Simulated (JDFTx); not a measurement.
## Geometry relaxation, with input and output: CsCaF3 (part 1 of 2)

- system: CsCaF3 (Pm-3m, 5 atoms in the cell)
- method: Kohn-Sham DFT of a periodic cell, PBEsol, PseudoDojo-SR-PBEsol-0.4.1-standard, no spin polarisation (JDFTx 1.7.0 (patched build))

The structure derives from a Materials Project entry.

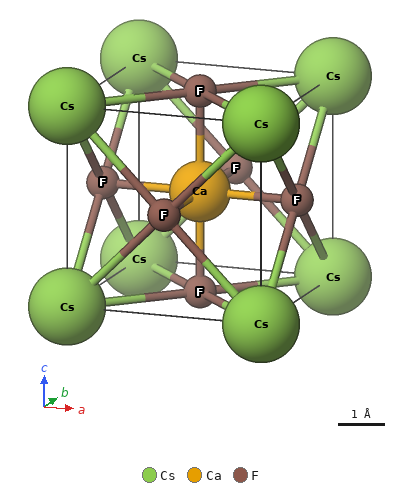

**Figure 1.** The structure as given in the input (ball-and-stick view of the cell of the calculation, seen slightly off an axis).

Input
```
include CsCaF3.lattice
coords-type Lattice
include CsCaF3.ionpos

ion-species pseudo/Cs.upf
ion-species pseudo/Ca.upf
ion-species pseudo/F.upf
elec-cutoff 42 336
elec-ex-corr gga-PBEsol
kpoint-folding 5 5 5
elec-smearing Fermi 0.0018374661
elec-n-bands 27
electronic-SCF nIterations 100 energyDiffThreshold 1e-09
electronic-minimize nIterations 30 energyDiffThreshold 1e-7
forces-output-coords Cartesian
lattice-minimize nIterations 40 energyDiffThreshold 1e-6

dump-name run.$VAR
dump End Ecomponents EigStats BandEigs Kpoints Forces Stress
```

File CsCaF3.lattice
```
lattice \
    8.5425655846     0.0000000000     0.0000000000 \
    0.0000000000     8.5425655846     0.0000000000 \
    0.0000000000     0.0000000000     8.5425655846
```

File CsCaF3.ionpos
```
ion Cs     0.0000000000     0.0000000000     0.0000000000 1
ion Ca     0.5000000000     0.5000000000     0.5000000000 1
ion F      0.5000000000     0.5000000000     0.0000000000 1
ion F      0.5000000000     0.0000000000     0.5000000000 1
ion F      0.0000000000     0.5000000000     0.5000000000 1
```

Run as:
```bash
jdftx -c 2 -i CsCaF3.in -o CsCaF3.out
```

What the program printed
```
*************** JDFTx 1.7.0 (patched build) ***************

Input parsed successfully to the following command list (including defaults):
[... the input with its defaults ...]

---------- Setting up symmetries ----------

Found 48 point-group symmetries of the bravais lattice
Found 48 space-group symmetries with basis
Applied RMS atom displacement 0 bohrs to make symmetries exact.

---------- Initializing the Grid ----------
R =
[      8.54257            0            0  ]
[            0      8.54257            0  ]
[            0            0      8.54257  ]
unit cell volume = 623.397
G =
[   0.735515          0          0  ]
[          0   0.735515          0  ]
[          0          0   0.735515  ]
Minimum fftbox size, Smin = [  72  72  72  ]
Chosen fftbox size, S = [  72  72  72  ]

---------- Initializing tighter grid for wavefunction operations ----------
R =
[      8.54257            0            0  ]
[            0      8.54257            0  ]
[            0            0      8.54257  ]
unit cell volume = 623.397
G =
[   0.735515          0          0  ]
[          0   0.735515          0  ]
[          0          0   0.735515  ]
Minimum fftbox size, Smin = [  52  52  52  ]
Chosen fftbox size, S = [  54  54  54  ]

---------- Exchange Correlation functional ----------
Initalized PBEsol GGA exchange.
Initalized PBEsol GGA correlation.

---------- Setting up pseudopotentials ----------
Width of ionic core gaussian charges (only for fluid interactions / plotting) set to 0

Reading pseudopotential file 'pseudo/Cs.upf':
  'Cs' pseudopotential, 'PBESOL' functional
  Generated using ONCVPSP code by D. R. Hamann
  9 valence electrons, 3 orbitals, 8 projectors, 1001 radial grid points, with lMax = 3
    5S    l: 0   occupation:  2.0   eigenvalue: -0.984456
    5P    l: 1   occupation:  6.0   eigenvalue: -0.497784
    6S    l: 0   occupation:  1.0   eigenvalue: -0.076577
  WARNING: large normalization error in atomic orbital 2s (integral: 0.963582).
  Core radius for overlap checks: 2.04 bohrs.

Reading pseudopotential file 'pseudo/Ca.upf':
  'Ca' pseudopotential, 'PBESOL' functional
  Generated using ONCVPSP code by D. R. Hamann
  10 valence electrons, 3 orbitals, 6 projectors, 1001 radial grid points, with lMax = 2
    3S    l: 0   occupation:  2.0   eigenvalue: -1.725673
    3P    l: 1   occupation:  6.0   eigenvalue: -1.027123
    4S    l: 0   occupation:  2.0   eigenvalue: -0.138355
  Core radius for overlap checks: 1.78 bohrs.

Reading pseudopotential file 'pseudo/F.upf':
  'F' pseudopotential, 'PBESOL' functional
  Generated using ONCVPSP code by D. R. Hamann
  7 valence electrons, 2 orbitals, 5 projectors, 832 radial grid points, with lMax = 2
    2S    l: 0   occupation:  2.0   eigenvalue: -1.092210
    2P    l: 1   occupation:  5.0   eigenvalue: -0.406148
  Core radius for overlap checks: 1.56 bohrs.

Initialized 3 species with 5 total atoms.

Folded 1 k-points by 5x5x5 to 125 k-points.

---------- Setting up k-points, bands, fillings ----------
Reduced to 10 k-points under symmetry.
Computing the number of bands and number of electrons
Calculating initial fillings.
nElectrons:  40.000000   nBands: 27   nStates: 10

----- Setting up reduced wavefunction bases (one per k-point) -----
average nbasis = 8105.512 , ideal nbasis = 8104.625

---------- Setting up ewald sum ----------
Optimum gaussian width for ewald sums = 2.606174 bohr.
Real space sum over 729 unit cells with max indices [  4  4  4  ]
Reciprocal space sum over 2197 terms with max indices [  6  6  6  ]

---------- Allocating electronic variables ----------
Initializing wave functions:  linear combination of atomic orbitals
Note: number of bands (27) exceeds available atomic orbitals (22)
Cs pseudo-atom occupations:   s ( 2 1 )  p ( 6 )
Ca pseudo-atom occupations:   s ( 2 2 )  p ( 6 )
F pseudo-atom occupations:   s ( 2 )  p ( 5 )
	FillingsUpdate:  mu: +0.378839348  nElectrons: 40.000000
LCAOMinimize: Iter:   0  F: -129.2642408015435649  |grad|_K:  7.048e-03  alpha:  1.000e+00
	FillingsUpdate:  mu: +0.286080759  nElectrons: 40.000000
LCAOMinimize: Iter:   1  F: -129.4057005222535679  |grad|_K:  1.515e-03  alpha:  5.292e-01  linmin: -3.320e-01  cgtest:  7.559e-01
LCAOMinimize: Encountered beta<0, resetting CG.
[... 10 lines of inner loops ...]
LCAOMinimize: Iter:   5  F: -129.4105572350771922  |grad|_K:  3.271e-07  alpha:  9.521e-01  linmin:  3.349e-03  cgtest: -2.869e-02
	FillingsUpdate:  mu: +0.261718958  nElectrons: 40.000000
LCAOMinimize: Iter:   6  F: -129.4105572354313836  |grad|_K:  3.731e-08  alpha:  9.094e-01  linmin:  2.817e-03  cgtest: -9.617e-03
LCAOMinimize: Converged (|Delta F|<1.000000e-06 for 2 iters).

--------- Lattice Minimization ---------

-------- Electronic minimization -----------
Will mix electronic density at each iteration.
	FillingsUpdate:  mu: +0.261718958  nElectrons: 40.000000
	FillingsUpdate:  mu: +0.250675643  nElectrons: 40.000000
SCF: Cycle:  0   F: -129.394328868529954   dF: +1.623e-02   |Residual|: 5.374e-01   |deigs|: 1.544e-01
	FillingsUpdate:  mu: +0.140646542  nElectrons: 40.000000
SCF: Cycle:  1   F: -129.647782589682095   dF: -2.535e-01   |Residual|: 6.508e-02   |deigs|: 6.567e-02
	FillingsUpdate:  mu: +0.149438521  nElectrons: 40.000000
SCF: Cycle:  2   F: -129.651369474356613   dF: -3.587e-03   |Residual|: 2.821e-02   |deigs|: 9.218e-03
	FillingsUpdate:  mu: +0.153798584  nElectrons: 40.000000
SCF: Cycle:  3   F: -129.652033654128616   dF: -6.642e-04   |Residual|: 1.390e-02   |deigs|: 6.407e-03
	FillingsUpdate:  mu: +0.151743336  nElectrons: 40.000000
SCF: Cycle:  4   F: -129.652306071206112   dF: -2.724e-04   |Residual|: 5.110e-03   |deigs|: 2.752e-03
	FillingsUpdate:  mu: +0.151375238  nElectrons: 40.000000
SCF: Cycle:  5   F: -129.652347659485883   dF: -4.159e-05   |Residual|: 3.193e-03   |deigs|: 1.369e-03
	FillingsUpdate:  mu: +0.151925446  nElectrons: 40.000000
SCF: Cycle:  6   F: -129.652363549183121   dF: -1.589e-05   |Residual|: 1.090e-03   |deigs|: 6.018e-04
	FillingsUpdate:  mu: +0.152204110  nElectrons: 40.000000
SCF: Cycle:  7   F: -129.652367795054317   dF: -4.246e-06   |Residual|: 6.971e-04   |deigs|: 5.223e-04
	FillingsUpdate:  mu: +0.152107941  nElectrons: 40.000000
SCF: Cycle:  8   F: -129.652370358331808   dF: -2.563e-06   |Residual|: 4.244e-04   |deigs|: 3.189e-04
	FillingsUpdate:  mu: +0.152084353  nElectrons: 40.000000
SCF: Cycle:  9   F: -129.652371950004522   dF: -1.592e-06   |Residual|: 3.952e-04   |deigs|: 1.775e-04
	FillingsUpdate:  mu: +0.152067574  nElectrons: 40.000000
SCF: Cycle: 10   F: -129.652373180861048   dF: -1.231e-06   |Residual|: 4.069e-04   |deigs|: 1.840e-04
	FillingsUpdate:  mu: +0.152027886  nElectrons: 40.000000
SCF: Cycle: 11   F: -129.652373854321809   dF: -6.735e-07   |Residual|: 2.640e-04   |deigs|: 9.219e-05
	FillingsUpdate:  mu: +0.151980663  nElectrons: 40.000000
SCF: Cycle: 12   F: -129.652374307351579   dF: -4.530e-07   |Residual|: 5.953e-05   |deigs|: 8.022e-05
	FillingsUpdate:  mu: +0.151966565  nElectrons: 40.000000
SCF: Cycle: 13   F: -129.652374594446030   dF: -2.871e-07   |Residual|: 8.692e-05   |deigs|: 5.757e-05
	FillingsUpdate:  mu: +0.151993209  nElectrons: 40.000000
SCF: Cycle: 14   F: -129.652374810183943   dF: -2.157e-07   |Residual|: 8.719e-05   |deigs|: 5.833e-05
	FillingsUpdate:  mu: +0.151993571  nElectrons: 40.000000
SCF: Cycle: 15   F: -129.652374919228464   dF: -1.090e-07   |Residual|: 1.154e-04   |deigs|: 3.551e-05
	FillingsUpdate:  mu: +0.152014009  nElectrons: 40.000000
SCF: Cycle: 16   F: -129.652375009350351   dF: -9.012e-08   |Residual|: 1.962e-04   |deigs|: 6.216e-05
	FillingsUpdate:  mu: +0.151983155  nElectrons: 40.000000
SCF: Cycle: 17   F: -129.652375079159128   dF: -6.981e-08   |Residual|: 6.782e-05   |deigs|: 3.508e-05
	FillingsUpdate:  mu: +0.151983108  nElectrons: 40.000000
SCF: Cycle: 18   F: -129.652375111561298   dF: -3.240e-08   |Residual|: 6.721e-05   |deigs|: 1.744e-05
	FillingsUpdate:  mu: +0.151986610  nElectrons: 40.000000
SCF: Cycle: 19   F: -129.652375142230028   dF: -3.067e-08   |Residual|: 8.405e-05   |deigs|: 2.907e-05
	FillingsUpdate:  mu: +0.151989850  nElectrons: 40.000000
SCF: Cycle: 20   F: -129.652375153409963   dF: -1.118e-08   |Residual|: 9.163e-05   |deigs|: 2.913e-05
	FillingsUpdate:  mu: +0.151985201  nElectrons: 40.000000
SCF: Cycle: 21   F: -129.652375172069185   dF: -1.866e-08   |Residual|: 7.847e-05   |deigs|: 3.696e-05
	FillingsUpdate:  mu: +0.151978023  nElectrons: 40.000000
SCF: Cycle: 22   F: -129.652375180580833   dF: -8.512e-09   |Residual|: 2.289e-05   |deigs|: 2.422e-05
	FillingsUpdate:  mu: +0.151976924  nElectrons: 40.000000
SCF: Cycle: 23   F: -129.652375183243322   dF: -2.662e-09   |Residual|: 8.441e-05   |deigs|: 3.750e-05
	FillingsUpdate:  mu: +0.151981286  nElectrons: 40.000000
SCF: Cycle: 24   F: -129.652375188224255   dF: -4.981e-09   |Residual|: 3.910e-05   |deigs|: 4.729e-05
	FillingsUpdate:  mu: +0.151977610  nElectrons: 40.000000
SCF: Cycle: 25   F: -129.652375190688559   dF: -2.464e-09   |Residual|: 2.931e-05   |deigs|: 2.657e-05
	FillingsUpdate:  mu: +0.151973341  nElectrons: 40.000000
SCF: Cycle: 26   F: -129.652375191958185   dF: -1.270e-09   |Residual|: 1.745e-05   |deigs|: 2.656e-05
	FillingsUpdate:  mu: +0.151975341  nElectrons: 40.000000
SCF: Cycle: 27   F: -129.652375193335615   dF: -1.377e-09   |Residual|: 1.805e-05   |deigs|: 7.849e-05
	FillingsUpdate:  mu: +0.151976087  nElectrons: 40.000000
SCF: Cycle: 28   F: -129.652375193964104   dF: -6.285e-10   |Residual|: 2.353e-06   |deigs|: 6.272e-05
	FillingsUpdate:  mu: +0.151976156  nElectrons: 40.000000
SCF: Cycle: 29   F: -129.652375194393699   dF: -4.296e-10   |Residual|: 9.574e-07   |deigs|: 4.004e-05
SCF: Converged (|Delta E|<1.000000e-09 for 2 iters).

Setting wave functions to eigenvectors of Hamiltonian
# Lattice vectors:
R =
[      8.54257            0            0  ]
[            0      8.54257            0  ]
[            0            0      8.54257  ]
unit cell volume = 623.397

# Strain tensor in Cartesian coordinates:
[            0            0            0  ]
[            0            0            0  ]
[            0            0            0  ]

# Stress tensor in Cartesian coordinates [Eh/a0^3]:
[  3.73211e-05            0            0  ]
[            0  3.73211e-05            0  ]
[            0            0  3.73211e-05  ]

# Ionic positions in lattice coordinates:
ion Cs   0.000000000000000   0.000000000000000   0.000000000000000 1
ion Ca   0.500000000000000   0.500000000000000   0.500000000000000 1
ion F   0.500000000000000   0.500000000000000   0.000000000000000 1
ion F   0.500000000000000   0.000000000000000   0.500000000000000 1
ion F   0.000000000000000   0.500000000000000   0.500000000000000 1

# Forces in Cartesian coordinates:
force Cs   0.000000000000000  -0.000000000000000   0.000000000000000 1
force Ca  -0.000000000000000  -0.000000000000000   0.000000000000000 1
force F   0.000000000000000  -0.000000000000000   0.000000000000000 1
force F  -0.000000000000000  -0.000000000000000   0.000000000000000 1
force F  -0.000000000000000  -0.000000000000000   0.000000000000000 1

# Energy components:
   Eewald =      -88.1894361960469553
       EH =       38.3322264230250340
     Eloc =     -121.2947614401227696
      Enl =       -1.3110609625717893
      Exc =      -30.5199630858589650
 Exc_core =        6.4224896767419706
       KE =       66.9081303904397799
-------------------------------------
     Etot =     -129.6523751943936986
       TS =        0.0000000000000022
-------------------------------------
        F =     -129.6523751943936986

LatticeMinimize: Iter:   0  F: -129.652375194393699  |grad|_K:  4.717e-03

#--- Lowdin population analysis ---
# oxidation-state Cs +0.866
# oxidation-state Ca +1.745
# oxidation-state F -0.765 -0.765 -0.765

-------- Electronic minimization -----------
Will mix electronic density at each iteration.
	FillingsUpdate:  mu: +0.151976156  nElectrons: 40.000000
	FillingsUpdate:  mu: +0.152127095  nElectrons: 40.000000
SCF: Cycle:  0   F: -129.652396585100945   dF: -1.860e-06   |Residual|: 6.969e-04   |deigs|: 3.485e-05
	FillingsUpdate:  mu: +0.152265012  nElectrons: 40.000000
SCF: Cycle:  1   F: -129.652396951667242   dF: -3.666e-07   |Residual|: 1.064e-04   |deigs|: 9.079e-05
	FillingsUpdate:  mu: +0.152278173  nElectrons: 40.000000
SCF: Cycle:  2   F: -129.652396966760278   dF: -1.509e-08   |Residual|: 4.885e-05   |deigs|: 3.432e-05
	FillingsUpdate:  mu: +0.152266390  nElectrons: 40.000000
SCF: Cycle:  3   F: -129.652396969504991   dF: -2.745e-09   |Residual|: 1.121e-05   |deigs|: 3.110e-05
	FillingsUpdate:  mu: +0.152263483  nElectrons: 40.000000
SCF: Cycle:  4   F: -129.652396969938792   dF: -4.338e-10   |Residual|: 4.747e-06   |deigs|: 3.240e-05
	FillingsUpdate:  mu: +0.152265072  nElectrons: 40.000000
SCF: Cycle:  5   F: -129.652396970105144   dF: -1.664e-10   |Residual|: 6.497e-06   |deigs|: 3.247e-05
SCF: Converged (|Delta E|<1.000000e-09 for 2 iters).

Setting wave functions to eigenvectors of Hamiltonian
LatticeMinimize: 	Wolfe criterion not satisfied: alpha: 1  (E-E0)/|gdotd0|: -0.978563  gdotd/gdotd0: 0.954022 (taking cubic step)

-------- Electronic minimization -----------
Will mix electronic density at each iteration.
	FillingsUpdate:  mu: +0.152265072  nElectrons: 40.000000
	FillingsUpdate:  mu: +0.152568819  nElectrons: 40.000000
SCF: Cycle:  0   F: -129.652436080063751   dF: -7.452e-06   |Residual|: 1.454e-03   |deigs|: 6.461e-05
	FillingsUpdate:  mu: +0.152852301  nElectrons: 40.000000
SCF: Cycle:  1   F: -129.652437583072242   dF: -1.503e-06   |Residual|: 1.652e-04   |deigs|: 1.800e-04
	FillingsUpdate:  mu: +0.152862975  nElectrons: 40.000000
SCF: Cycle:  2   F: -129.652437628089103   dF: -4.502e-08   |Residual|: 6.207e-05   |deigs|: 3.295e-05
	FillingsUpdate:  mu: +0.152851711  nElectrons: 40.000000
SCF: Cycle:  3   F: -129.652437635477497   dF: -7.388e-09   |Residual|: 3.263e-05   |deigs|: 2.767e-05
	FillingsUpdate:  mu: +0.152843507  nElectrons: 40.000000
SCF: Cycle:  4   F: -129.652437637477362   dF: -2.000e-09   |Residual|: 9.178e-06   |deigs|: 2.718e-05
	FillingsUpdate:  mu: +0.152840012  nElectrons: 40.000000
SCF: Cycle:  5   F: -129.652437638010468   dF: -5.331e-10   |Residual|: 5.343e-06   |deigs|: 2.748e-05
	FillingsUpdate:  mu: +0.152840944  nElectrons: 40.000000
SCF: Cycle:  6   F: -129.652437638235483   dF: -2.250e-10   |Residual|: 2.930e-06   |deigs|: 3.238e-05
SCF: Converged (|Delta E|<1.000000e-09 for 2 iters).

Setting wave functions to eigenvectors of Hamiltonian
# Lattice vectors:
R =
[       8.5344            0            0  ]
[            0       8.5344            0  ]
[            0            0       8.5344  ]
unit cell volume = 621.611

# Strain tensor in Cartesian coordinates:
[ -0.000956251            0            0  ]
[            0 -0.000956251            0  ]
[            0            0 -0.000956251  ]

# Stress tensor in Cartesian coordinates [Eh/a0^3]:
[  3.24914e-05            0            0  ]
[            0  3.24914e-05            0  ]
[            0            0  3.24914e-05  ]

# Ionic positions in lattice coordinates:
ion Cs   0.000000000000000  -0.000000000000000  -0.000000000000000 1
ion Ca   0.500000000000000   0.500000000000000   0.500000000000000 1
ion F   0.500000000000000   0.500000000000000   0.000000000000000 1
ion F   0.500000000000000  -0.000000000000000   0.500000000000000 1
ion F   0.000000000000000   0.500000000000000   0.500000000000000 1

# Forces in Cartesian coordinates:
force Cs  -0.000000000000000  -0.000000000000000  -0.000000000000000 1
force Ca  -0.000000000000000   0.000000000000000   0.000000000000000 1
force F  -0.000000000000000   0.000000000000000   0.000000000000000 1
force F   0.000000000000000   0.000000000000000   0.000000000000000 1
force F   0.000000000000000  -0.000000000000000  -0.000000000000000 1

# Energy components:
   Eewald =      -88.2738481342772445
       EH =       38.2893478002429575
     Eloc =     -121.1718531989918688
      Enl =       -1.3118156010923987
      Exc =      -30.5222451812477189
 Exc_core =        6.4224896717827171
       KE =       66.9154870053480550
-------------------------------------
     Etot =     -129.6524376382354831
       TS =        0.0000000000000022
-------------------------------------
        F =     -129.6524376382354831

LatticeMinimize: Iter:   1  F: -129.652437638235483  |grad|_K:  4.095e-03  alpha:  3.000e+00  linmin: -1.000e+00
```
